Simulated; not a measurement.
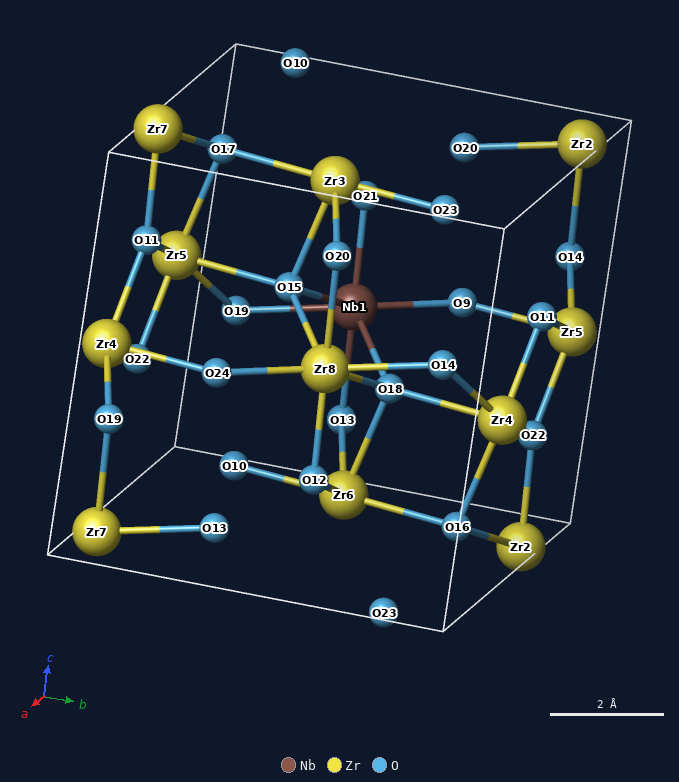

Fig. 1: The structure as given in the input (ball-and-stick view of the cell of the calculation, seen slightly off an axis; atoms are numbered from 1 in the order of the input). An atom can appear more than once, as a periodic image.

Geometry relaxation, with input and output: Zr₇NbO₁₆ (part 1 of 3)

Zr₇NbO₁₆ (defect cell, 24 atoms in the cell), computed with DFT PBEsol, scalar-relativistic, plane waves, PAW, spin-polarised.

The structure derives from a Materials Project entry. It belongs to a series of runs on one base structure; here: Nb_Zr, charge +0, atoms relaxed at the host's cell. Figures and captions count atoms from 1; the log counts them from 0 in places.

## The input
```yaml
crystal:
  lattice:
    - [-4.2511902112, 0.0, -5.2149596251]
    - [5.12821134, 5.2112573467, -0.0073772887]
    - [5.12821134, -5.2112573467, -0.0073772887]
  atoms:
    - { symbol: Nb, position: [0.2093870994, 0.4444771177, 0.4877206296], spin: 0.125 }
    - { symbol: Zr, position: [0.2093870994, 0.9444771177, 0.9877206296] }
    - { symbol: Zr, position: [0.7093870994, 0.4877206296, 0.9444771177] }
    - { symbol: Zr, position: [0.7093870994, 0.9877206296, 0.4444771177] }
    - { symbol: Zr, position: [0.2906129006, 0.0122793704, 0.5555228823] }
    - { symbol: Zr, position: [0.2906129006, 0.5122793704, 0.0555228823] }
    - { symbol: Zr, position: [0.7906129006, 0.0555228823, 0.0122793704] }
    - { symbol: Zr, position: [0.7906129006, 0.5555228823, 0.5122793704] }
    - { symbol: O, position: [0.1587476754, 0.696103839, 0.5326701401], spin: 0.125 }
    - { symbol: O, position: [0.1587476754, 0.196103839, 0.0326701401] }
    - { symbol: O, position: [0.6587476754, 0.0326701401, 0.696103839] }
    - { symbol: O, position: [0.6587476754, 0.5326701401, 0.196103839] }
    - { symbol: O, position: [0.9796558256, 0.3943841574, 0.1366570602], spin: 0.125 }
    - { symbol: O, position: [0.9796558256, 0.8943841574, 0.6366570602] }
    - { symbol: O, position: [0.5203441744, 0.3633429398, 0.6056158426], spin: 0.125 }
    - { symbol: O, position: [0.5203441744, 0.8633429398, 0.1056158426] }
    - { symbol: O, position: [0.4796558256, 0.1366570602, 0.8943841574] }
    - { symbol: O, position: [0.4796558256, 0.6366570602, 0.3943841574], spin: 0.125 }
    - { symbol: O, position: [0.0203441744, 0.1056158426, 0.3633429398], spin: 0.125 }
    - { symbol: O, position: [0.0203441744, 0.6056158426, 0.8633429398] }
    - { symbol: O, position: [0.3412523246, 0.4673298599, 0.803896161], spin: 0.125 }
    - { symbol: O, position: [0.3412523246, 0.9673298599, 0.303896161] }
    - { symbol: O, position: [0.8412523246, 0.803896161, 0.9673298599] }
    - { symbol: O, position: [0.8412523246, 0.303896161, 0.4673298599], spin: 0.125 }
  host:
    lattice:
      - [5.12821134, 0.0, -0.0073772887]
      - [0.0, 5.2112573467, 0.0]
      - [-0.8770211288, 0.0, 5.2223369138]
    atoms:
      - { symbol: Zr, position: [0.7228106479, 0.9567564881, 0.7906129006] }
      - { symbol: Zr, position: [0.7228106479, 0.5432435119, 0.2906129006] }
      - { symbol: Zr, position: [0.2771893521, 0.4567564881, 0.7093870994] }
      - { symbol: Zr, position: [0.2771893521, 0.0432435119, 0.2093870994] }
      - { symbol: O, position: [0.0700263037, 0.1634336988, 0.8412523246] }
      - { symbol: O, position: [0.0700263037, 0.3365663012, 0.3412523246] }
      - { symbol: O, position: [0.551385392, 0.2577270971, 0.0203441744] }
      - { symbol: O, position: [0.448614608, 0.7577270971, 0.4796558256] }
      - { symbol: O, position: [0.551385392, 0.2422729029, 0.5203441744] }
      - { symbol: O, position: [0.448614608, 0.7422729029, 0.9796558256] }
      - { symbol: O, position: [0.9299736963, 0.6634336988, 0.6587476754] }
      - { symbol: O, position: [0.9299736963, 0.8365663012, 0.1587476754] }
basis:
  ecutwfc: 420
  xc_grid: 2
kpoints:
  mp_grid: { grid: [2, 2, 2], shift: [0.5, 0.5, 0.5] }
hamiltonian:
  xc: pbesol
scf:
  occupations: { method: gaussian, width: 0.02 }
  lower_state_search: "off"
output:
  forces: true
  stress: false
  eigenvalues: true
  populations: true
  charged_corrections:
    defect_position: [0.2093871, 0.44447712, 0.48772063]
    epsilon: [[23.2215, 0.0, 1.1992], [0.0, 21.386, 0.0], [1.1992, 0.0, 17.0449]]
  write_density: true
  write_potential: true
  elf: true
  volumetric_format: npy
magnetization:
  spin_polarized: true
relax:
  adjacent_minimum: "off"
  f_tol: 0.03
  max_steps: 40
```

Launched with:
```bash
dft run input.yaml --threads 8 --pin off --max-ram 16384MiB --backend cpu --events-out ev --progress --plain --runs-dir out
```

## What the program printed
```
Engine: dft, x86_64-unknown-linux-gnu
Pseudopotentials: kind: paw
Pseudopotential: Nb, paw, valence charge 13, recommended cutoff 420 eV (normal), Nb.paw
Pseudopotential: Zr, paw, valence charge 12, recommended cutoff 420 eV (normal), Zr.paw
Pseudopotential: O, paw, valence charge 6, recommended cutoff 420 eV (normal), O.paw
Functional definition: PBEsol
  exchange = pbesol_x
  correlation = pbesol_c
Crystal: 24 atoms, lattice volume = 279.061 Å³
Basis set: ecut = 420 eV, 5467 PW (Γ), exchange–correlation on 90×100×100 points (8 copies of the dense FFT grid, shifted against one another)
Bands: 121, of which v1, the nominal top of the filled ones, is band 97 counted from 1 (96 counted from 0)
Symmetry: 1 space group operations
Space group: P1 (ITA 1), of the structure as read, at distance tolerance 6.5e-5 Å
Magnetic group: BNS 1.1 (UNI 1), of the structure as read, at distance tolerance 6.5e-5 Å
k-points: 4 of 8 (time reversal used)
Non-local potential: Nb, projectors of the file, l = 0: 3, l = 1: 2, l = 2: 2, l = 3: 1
Non-local potential: Zr, projectors of the file, l = 0: 3, l = 1: 2, l = 2: 2, l = 3: 2
Non-local potential: O, projectors of the file, l = 0: 2, l = 1: 2, l = 2: 1
PAW form: soft (Blöchl's): semilocal exchange-correlation on the pseudo side does not see the compensation charge
PAW frozen core: Nb, regenerated for the run's functional, and the local potential with it (the file was generated under x = pbe(κ = 0.804, μ = 0.2195149727645171), c = pbe(β = 0.06672455060314922))
PAW frozen core: Zr, regenerated for the run's functional, and the local potential with it (the file was generated under x = pbe(κ = 0.804, μ = 0.2195149727645171), c = pbe(β = 0.06672455060314922))
PAW frozen core: O, regenerated for the run's functional, and the local potential with it (the file was generated under x = pbe(κ = 0.804, μ = 0.2195149727645171), c = pbe(β = 0.06672455060314922))
PAW one-centre angular grid: Nb, 590 points (default); XC on 64 Gauss nodes
PAW one-centre angular grid: Zr, 590 points (default); XC on 64 Gauss nodes
PAW one-centre angular grid: O, 110 points (default); XC on 64 Gauss nodes
Initial density: superposition of atomic densities (chi_scale 0.1, normalization cell, long waves kept (reshape's long-wave potential 0.02 eV rms))
Starting moments: Σ|m| = 1 μB on 8 of 24 sites
Initial wavefunctions: pseudopotential atomic-orbital guess
Functional: x = pbesol(κ = 0.804, μ = 0.12345679012345678), c = pbesol(β = 0.046)
SCF iter   1: F=—  HF=-42412.621004 eV  |F-HF|=—  |Δ(HF+E_count)|=         —  Δρ=3.13e-2 (↑3.10e-2 ↓3.13e-2)  dr2=1.90e1  dr2_m=7.52e-2  M=0.009 μB ∫|m|=0.220 μB  β_m=0.30  ethr=3.10e-3  ⟨swp⟩=5.0  Hψ=3527  notcnv=0  defer=60
preconditioner: auto → Resta (q_TF=auto, 2.566 Å⁻¹)  ε∞=6.0  [insulator: Δε(μ)=0.062 eV  Ē_g=11.318 eV  σ=0.020 eV  W_gap=0.97  n_scr=74 (ndim 8)  ℏωp=25.2 eV  f_vac=0.000  D(μ)=1.70/eV (n_scr^D=4)  ε∞_Penn≈6.0]
spin=Collinear: Resta preconditioning applied to the charge; magnetization (m = ρ↑ − ρ↓) channel mixes plain (no charge-response kernel on spin).
SCF iter   2: F=—  HF=-42410.215179 eV  |F-HF|=—  |Δ(HF+E_count)|=    2.41e0  Δρ=2.12e-2 (↑2.09e-2 ↓2.12e-2)  dr2=5.98e0  dr2_m=3.76e-2  M=0.287 μB ∫|m|=0.325 μB  β_m=0.30  ethr=3.10e-3  ⟨swp⟩=2.0  Hψ=1167  notcnv=0  defer=150
preconditioner: auto → Kerker (q_TF=auto, 2.566 Å⁻¹)  [metal: Δε(μ)=0.003 eV  Ē_g=11.194 eV  σ=0.020 eV  W_gap=0.09  n_scr=74 (ndim 8)  ℏωp=25.2 eV  f_vac=0.000  D(μ)=17.81/eV (n_scr^D=182)]
spin=Collinear: Kerker preconditioning applied to the charge; magnetization (m = ρ↑ − ρ↓) channel mixes plain (no charge-response kernel on spin).
SCF iter   3: F=—  HF=-42409.747599 eV  |F-HF|=—  |Δ(HF+E_count)|=   4.68e-1  Δρ=1.69e-2 (↑1.69e-2 ↓1.14e-2)  dr2=2.05e0  dr2_m=8.02e-2  M=0.616 μB ∫|m|=0.640 μB  β_m=0.30  ethr=3.10e-3  ⟨swp⟩=4.0  Hψ=2448  notcnv=0  defer=138
SCF iter   4: F=—  HF=-42409.617237 eV  |F-HF|=—  |Δ(HF+E_count)|=   1.30e-1  Δρ=1.02e-2 (↑9.20e-3 ↓1.02e-2)  dr2=8.69e-1  dr2_m=8.07e-2  M=1.000 μB ∫|m|=1.005 μB  β_m=0.30  ethr=1.06e-3  ⟨swp⟩=3.2  Hψ=2069  notcnv=0  defer=138
SCF iter   5: F=—  HF=-42409.553224 eV  |F-HF|=—  |Δ(HF+E_count)|=   6.40e-2  Δρ=6.89e-3 (↑6.89e-3 ↓6.74e-3)  dr2=2.18e-1  dr2_m=5.46e-2  M=1.000 μB ∫|m|=1.006 μB  β_m=0.30  ethr=4.50e-4  ⟨swp⟩=3.2  Hψ=1865  notcnv=0  defer=137
SCF iter   6: F=—  HF=-42409.564179 eV  |F-HF|=—  |Δ(HF+E_count)|=   1.10e-2  Δρ=5.68e-3 (↑5.68e-3 ↓3.83e-3)  dr2=7.76e-2  dr2_m=4.79e-2  M=1.000 μB ∫|m|=1.012 μB  β_m=0.30  ethr=1.13e-4  ⟨swp⟩=2.2  Hψ=1632  notcnv=0  defer=137
SCF iter   7: F=—  HF=-42409.586893 eV  |F-HF|=—  |Δ(HF+E_count)|=   2.27e-2  Δρ=5.65e-3 (↑5.65e-3 ↓3.03e-3)  dr2=5.72e-2  dr2_m=3.68e-2  M=1.000 μB ∫|m|=1.020 μB  β_m=0.30  ethr=4.02e-5  ⟨swp⟩=2.8  Hψ=1054  notcnv=0  defer=134
SCF iter   8: F=—  HF=-42409.606619 eV  |F-HF|=—  |Δ(HF+E_count)|=   1.97e-2  Δρ=4.30e-3 (↑4.30e-3 ↓2.74e-3)  dr2=4.72e-2  dr2_m=1.22e-2  M=1.000 μB ∫|m|=1.022 μB  β_m=0.30  ethr=2.96e-5  ⟨swp⟩=2.8  Hψ=1696  notcnv=0  defer=134
SCF iter   9: F=—  HF=-42409.606241 eV  |F-HF|=—  |Δ(HF+E_count)|=   3.79e-4  Δρ=2.34e-3 (↑2.02e-3 ↓2.34e-3)  dr2=1.63e-2  dr2_m=5.76e-3  M=1.000 μB ∫|m|=1.029 μB  β_m=0.30  ethr=2.45e-5  ⟨swp⟩=2.6  Hψ=1307  notcnv=0  defer=134
Mixer restart at iter 9: flushing history
spin-set hold released at iteration 9 (site moments contracting): the magnetisation degrees of freedom join the quasi-Newton model from the next iteration; the mixer history was flushed
SCF iter  10: F=—  HF=-42409.607584 eV  |F-HF|=—  |Δ(HF+E_count)|=   1.34e-3  Δρ=1.73e-3 (↑1.38e-3 ↓1.73e-3)  dr2=2.04e-3  dr2_m=5.79e-3  M=1.000 μB ∫|m|=1.038 μB  β_m=0.43  ethr=8.42e-6  ⟨swp⟩=2.0  Hψ=1677  notcnv=0  defer=134
preconditioner: auto → Resta (q_TF=auto, 2.566 Å⁻¹)  ε∞=4.3  [insulator: Δε(μ)=0.041 eV  Ē_g=16.049 eV  σ=0.020 eV  W_gap=0.86  n_scr=74 (ndim 8)  ℏωp=29.1 eV  f_vac=0.020  D(μ)=4.90/eV (n_scr^D=24)  ε∞_Penn≈4.3]
spin=Collinear: Resta preconditioning applied to the charge; magnetization (m = ρ↑ − ρ↓) channel mixes plain (no charge-response kernel on spin).
SCF iter  11: F=—  HF=-42409.613259 eV  |F-HF|=—  |Δ(HF+E_count)|=   5.67e-3  Δρ=2.38e-3 (↑2.38e-3 ↓1.05e-3)  dr2=4.55e-3  dr2_m=6.97e-3  M=1.000 μB ∫|m|=1.050 μB  β_m=0.15  ethr=1.06e-6  ⟨swp⟩=2.0  Hψ=1618  notcnv=0  defer=134
SCF iter  12: F=—  HF=-42409.614773 eV  |F-HF|=—  |Δ(HF+E_count)|=   1.51e-3  Δρ=1.57e-3 (↑1.57e-3 ↓1.09e-3)  dr2=1.62e-3  dr2_m=4.29e-3  M=1.000 μB ∫|m|=1.050 μB  β_m=0.17  ethr=1.06e-6  ⟨swp⟩=2.0  Hψ=1618  notcnv=0  defer=134
SCF iter  13: F=—  HF=-42409.618864 eV  |F-HF|=—  |Δ(HF+E_count)|=   4.09e-3  Δρ=8.48e-4 (↑8.48e-4 ↓8.17e-4)  dr2=6.50e-4  dr2_m=1.62e-3  M=1.000 μB ∫|m|=1.057 μB  β_m=0.73  ethr=8.40e-7  ⟨swp⟩=2.5  Hψ=1692  notcnv=0  defer=134
SCF iter  14: F=—  HF=-42409.621373 eV  |F-HF|=—  |Δ(HF+E_count)|=   2.51e-3  Δρ=7.78e-4 (↑7.78e-4 ↓1.72e-4)  dr2=8.84e-4  dr2_m=3.51e-4  M=1.000 μB ∫|m|=1.073 μB  β_m=0.66  ethr=3.37e-7  ⟨swp⟩=3.0  Hψ=2447  notcnv=0  defer=134
SCF iter  15: F=—  HF=-42409.621437 eV  |F-HF|=—  |Δ(HF+E_count)|=   6.36e-5  Δρ=3.06e-4 (↑3.06e-4 ↓7.01e-5)  dr2=1.32e-4  dr2_m=5.66e-5  M=1.000 μB ∫|m|=1.073 μB  β_m=0.81  ethr=3.37e-7  ⟨swp⟩=2.0  Hψ=1732  notcnv=0  defer=134
iter 16 did not close the SCF: its close was put off for a magnetic moment that had not settled (scf_convergence_deferred on its scf_iter line)
SCF iter  16: F=-42409.621458 eV  HF=-42409.621464 eV  |F-HF|=5.56e-6  |Δ(HF+E_count)|=   2.67e-5  Δρ=8.72e-5 (↑8.72e-5 ↓3.66e-5)  dr2=1.74e-5  dr2_m=4.97e-6  M=1.000 μB ∫|m|=1.074 μB  β_m=0.81  ethr=1.17e-8  ⟨swp⟩=16.2  Hψ=8413  notcnv=0
iter 17 did not close the SCF: its close was put off for a magnetic moment that had not settled (scf_convergence_deferred on its scf_iter line)
SCF iter  17: F=-42409.621466 eV  HF=-42409.621466 eV  |F-HF|=7.42e-7  |Δ(HF+E_count)|=   2.70e-6  Δρ=4.44e-5 (↑4.44e-5 ↓1.42e-5)  dr2=3.95e-6  dr2_m=1.31e-6  M=1.000 μB ∫|m|=1.074 μB  β_m=0.77  ethr=9.01e-9  ⟨swp⟩=8.0  Hψ=6928  notcnv=0
iter 18 did not close the SCF: its close was put off for a magnetic moment that had not settled (scf_convergence_deferred on its scf_iter line)
SCF iter  18: F=-42409.621467 eV  HF=-42409.621467 eV  |F-HF|=4.70e-8  |Δ(HF+E_count)|=   1.02e-6  Δρ=2.01e-5 (↑2.01e-5 ↓2.71e-6)  dr2=7.07e-7  dr2_m=2.74e-7  M=1.000 μB ∫|m|=1.074 μB  β_m=0.86  ethr=2.05e-9  ⟨swp⟩=7.5  Hψ=6409  notcnv=0
SCF iter  19: F=-42409.621467 eV  HF=-42409.621467 eV  |F-HF|=1.60e-8  |Δ(HF+E_count)|=   1.76e-7  Δρ=3.51e-6 (↑3.51e-6 ↓1.51e-6)  dr2=4.92e-8  dr2_m=5.68e-9  M=1.000 μB ∫|m|=1.074 μB  ethr=3.66e-10  ⟨swp⟩=6.8  Hψ=6308  notcnv=0
SCF 1 converged in 19 iterations: F = -42409.621467 eV  dr2 = 4.92e-8
  greatest PAW one-centre occupation: 0.998 electrons in one spin orbital (limit 2), on the Nb atom at site 0 (counted from 0), in its partial waves of l = 0
relax step   1: F+E_penalty+E_count = -42409.62146745 eV  Δ(F+E_penalty+E_count) = +0.000e0 eV  max|allowed force component| = 7.626e-1 eV/Å  Δτ_max = 0.0000 Å  (19 SCF iters, dr2 threshold 2.25e-5 eV, accepted)
Initial density: handed on by an earlier stage of this run
Starting moments: Σ|m| = 1 μB on 8 of 24 sites; this step starts from the density that it was given
Initial wavefunctions: those handed on with the density
iter 1 solved again at ethr=1.09e-5 eV; its pass at ethr=3.10e-3 eV (dr2=2.11e-2 eV) is discarded
SCF iter   1: F=—  HF=-42409.728513 eV  |F-HF|=—  |Δ(HF+E_count)|=         —  Δρ=2.28e-3 (↑2.28e-3 ↓1.86e-3)  dr2=2.21e-2  dr2_m=2.73e-3  M=1.000 μB ∫|m|=1.072 μB  β_m=0.30  ethr=1.09e-5  ⟨swp⟩=2.0  Hψ=2856  notcnv=0  defer=139
preconditioner: auto → Resta (q_TF=auto, 2.566 Å⁻¹)  ε∞=4.3  [insulator: Δε(μ)=0.119 eV  Ē_g=16.067 eV  σ=0.020 eV  W_gap=1.00  n_scr=74 (ndim 8)  ℏωp=29.1 eV  f_vac=0.022  D(μ)=0.00/eV (n_scr^D=0)  ε∞_Penn≈4.3]
spin=Collinear: Resta preconditioning applied to the charge; magnetization (m = ρ↑ − ρ↓) channel mixes plain (no charge-response kernel on spin).
SCF iter   2: F=—  HF=-42409.727582 eV  |F-HF|=—  |Δ(HF+E_count)|=   9.30e-4  Δρ=1.62e-3 (↑1.62e-3 ↓1.26e-3)  dr2=8.06e-3  dr2_m=1.59e-3  M=1.000 μB ∫|m|=1.071 μB  β_m=0.55  ethr=1.09e-5  ⟨swp⟩=1.6  Hψ=854  notcnv=0  defer=139
SCF iter   3: F=—  HF=-42409.728398 eV  |F-HF|=—  |Δ(HF+E_count)|=   8.15e-4  Δρ=4.90e-4 (↑4.90e-4 ↓4.00e-4)  dr2=1.00e-3  dr2_m=1.34e-4  M=1.000 μB ∫|m|=1.070 μB  β_m=0.59  ethr=4.18e-6  ⟨swp⟩=2.0  Hψ=1611  notcnv=0  defer=139
SCF iter   4: F=—  HF=-42409.728485 eV  |F-HF|=—  |Δ(HF+E_count)|=   8.75e-5  Δρ=1.06e-4 (↑1.06e-4 ↓9.58e-5)  dr2=8.60e-5  dr2_m=3.15e-6  M=1.000 μB ∫|m|=1.069 μB  β_m=0.60  ethr=5.19e-7  ⟨swp⟩=2.0  Hψ=1672  notcnv=0  defer=139
iter 5 did not close the SCF: its close was put off for a magnetic moment that had not settled (scf_convergence_deferred on its scf_iter line)
SCF iter   5: F=-42409.728485 eV  HF=-42409.728485 eV  |F-HF|=3.44e-7  |Δ(HF+E_count)|=   9.28e-8  Δρ=4.51e-5 (↑4.51e-5 ↓3.86e-5)  dr2=1.32e-5  dr2_m=9.30e-7  M=1.000 μB ∫|m|=1.069 μB  β_m=0.70  ethr=1.88e-8  ⟨swp⟩=17.2  Hψ=9459  notcnv=0
SCF iter   6: F=-42409.728488 eV  HF=-42409.728489 eV  |F-HF|=5.85e-8  |Δ(HF+E_count)|=   3.57e-6  Δρ=1.71e-5 (↑1.71e-5 ↓1.16e-5)  dr2=1.56e-6  dr2_m=1.22e-7  M=1.000 μB ∫|m|=1.069 μB  ethr=6.85e-9  ⟨swp⟩=8.0  Hψ=6838  notcnv=0
SCF 2 converged in 6 iterations: F = -42409.728488 eV  dr2 = 1.56e-6
[... from here on the iterations of each SCF are left out, up to the last one ...]
relax step   2: F+E_penalty+E_count = -42409.72848849 eV  Δ(F+E_penalty+E_count) = -1.070e-1 eV  max|allowed force component| = 1.906e-1 eV/Å  Δτ_max = 0.0564 Å  (6 SCF iters, dr2 threshold 3.63e-5 eV, accepted)
preconditioner: auto → Resta (q_TF=auto, 2.566 Å⁻¹)  ε∞=4.3  [insulator: Δε(μ)=0.129 eV  Ē_g=16.069 eV  σ=0.020 eV  W_gap=1.00  n_scr=74 (ndim 8)  ℏωp=29.1 eV  f_vac=0.022  D(μ)=0.00/eV (n_scr^D=0)  ε∞_Penn≈4.3]
spin=Collinear: Resta preconditioning applied to the charge; magnetization (m = ρ↑ − ρ↓) channel mixes plain (no charge-response kernel on spin).
SCF 3 converged in 6 iterations: F = -42409.741791 eV  dr2 = 2.91e-7
```

Run time: the PBEsol relaxation behind this (24 atoms in its input) took 28 s of wall time on 8 threads of Intel Xeon Platinum 8581C (Emerald Rapids), with a peak memory of 1.6 GiB. The machine was shared with other jobs. The program was a development build.
